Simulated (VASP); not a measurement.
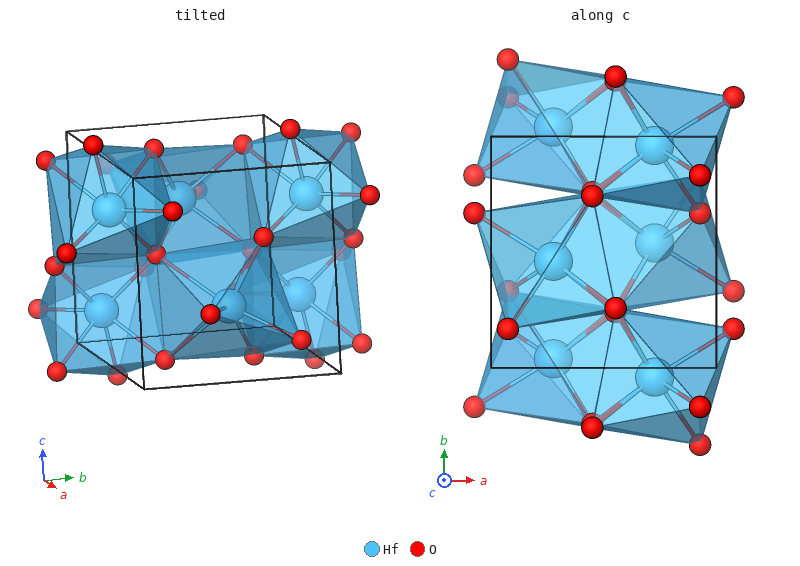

HfO₂, space group P2₁/c (No. 14), a = 5.118 Å, b = 5.186 Å, c = 5.284 Å, α = 90.00°, β = 99.35°, γ = 90.00°. We look at a polyhedral model of the crystal slightly off an axis and along the c axis. Thin lines show the conventional unit cell, with boundary atoms drawn in all their periodic places. Some neighbours outside the box are added. This one geometry was run with five functionals. The cell is a structure as deposited in the Crystallography Open Database.

Alike in all runs: VASP 6.6.1; cutoff 520 eV; k mesh 4 × 4 × 4 on the run's cell of 12 atoms; occupations gaussian, width 0.05 eV; no spin polarisation; no spin-orbit coupling. LDA runs use LDA potentials, the others PBE ones.

| level | pressure (GPa) | gap (eV) |
| --- | --- | --- |
| LDA | -10.2 | 3.92 |
| PBE | ? | ? |
| SCAN | -5.7 | 4.54 |
| r2SCAN | -3.1 | 4.62 |
| PBEsol | -4.6 | 4.01 |

Question: What does PBE give?

Answer: Pressure 2.7 GPa; gap 4.11 eV. That is the highest pressure of all.

Question: Order the levels by the equilibrium volume that these pressures point to, smallest first.

Answer: LDA (-10.2 GPa), SCAN (-5.7 GPa), PBEsol (-4.6 GPa), r2SCAN (-3.1 GPa), PBE (2.7 GPa). A higher pressure at one volume points to a larger equilibrium volume, as long as the bulk moduli are alike; rows a few tenths of a GPa apart can't be told apart.

Gaps are the least found on the k-mesh, which can miss the band edges.

Caveat: rows whose functional differs from that of their potentials carry a shift in pressure and volume, which can reorder them; spin-orbit coupling is left out, which shifts the gaps of compounds of heavy elements; semilocal functionals give gaps below the measured ones.

Wall-clock times with 12 atoms in the input: LDA single point, 3.8 min; PBE single point, 4 min; PBEsol single point, 4.3 min; r2SCAN single point, 12 min; SCAN single point, 13 min. They ran on one MPI rank of AMD EPYC 9R45 (Zen 5) or Intel Xeon Platinum 8488C (Sapphire Rapids). Launch command: `mpirun -np 1 vasp_std > vasp.out`. Each time covers all that its run computed. The hosts were shared with other jobs.
